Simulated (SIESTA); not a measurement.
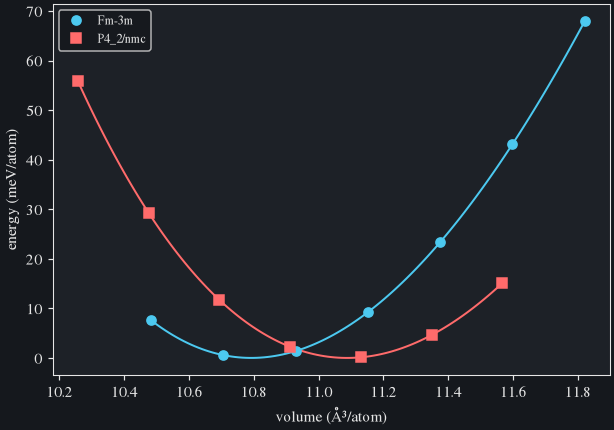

The plot gives the computed energy against volume, with one curve for each structure, for HfO₂. Each energy curve has its own zero, so the curves don't rank the structures.

Method: DFT in numerical atomic orbitals with pseudopotentials, no spin polarisation; energies at scaled volumes of the given cell, shape and fractions fixed, counted from the fit's minimum, third-order Birch-Murnaghan fit (SIESTA 5.4.2). Level: PBEsol.

- occupations: Fermi–Dirac
- smearing width: 0.05 eV
- potentials: PseudoDojo 0.4 standard, converted to PSML, two zetas on semicore shells

Settings that differ: Fm-3m: k mesh 9×9×9; P4_2/nmc: k mesh 8×8×5.

### Order the curves by fitted equilibrium volume, smallest first.

Fm-3m 10.792, P4_2/nmc 11.088 Å³/atom.

### Order the curves by fitted bulk modulus, smallest first.

P4_2/nmc 251.4, Fm-3m 261.0 GPa.

Note: mulliken charges mean little with such far-reaching orbitals; short basis over semicore shells.

Of two timed runs behind this (PBEsol equation of state; inputs of 3 to 6 atoms), the shorter took 7.2 min of wall time and the longer 14 min, on one thread of Arm Neoverse V1 or Arm Neoverse V2. The hosts were shared with other jobs, which can slow a run.
